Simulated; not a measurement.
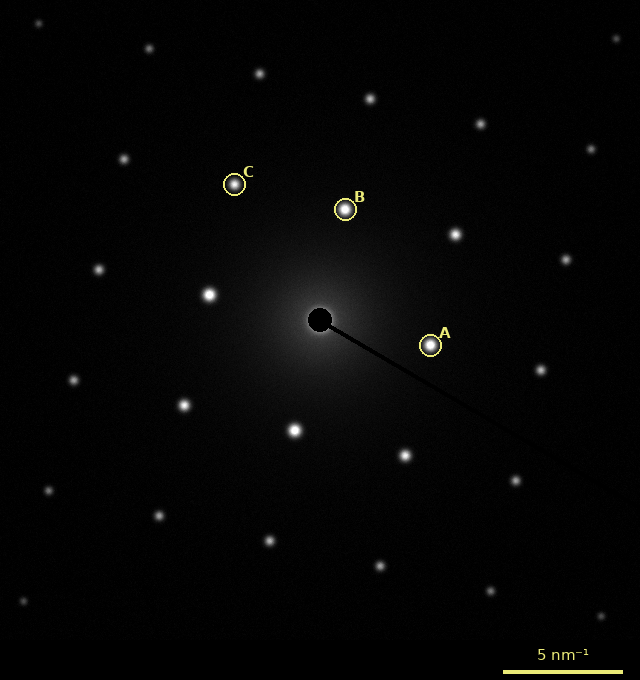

Simulated selected-area electron diffraction pattern (100 kV, kinematic approximation, thin crystal, B = 0.8 Å² for all atoms). The zone axis points towards the electron source and the pattern is seen from the source side.

The sample is V, space group Im-3m (No. 229), a = 2.96 Å. Structure: the end point of a relaxation with the program, DFT PBEsol, scalar-relativistic, plane waves, PAW.

Spot A is indexed -1 -1 0 and spot B 1 -1 0.

Index the other marked spot.

C = −A + B = 2 0 0 (d = 1.479 Å).

Give [uvw].

The cross product of A and B is parallel to [001]; every spot obeys hu + kv + lw = 0.

What are the spacings of A and B and the angle between them?

d(A) = 2.092 Å, d(B) = 2.092 Å, and the angle is 90.0°.

Cost: the PBEsol cell relaxation behind this took 18 s of wall time on one thread (processor not recorded). The program was a development build.
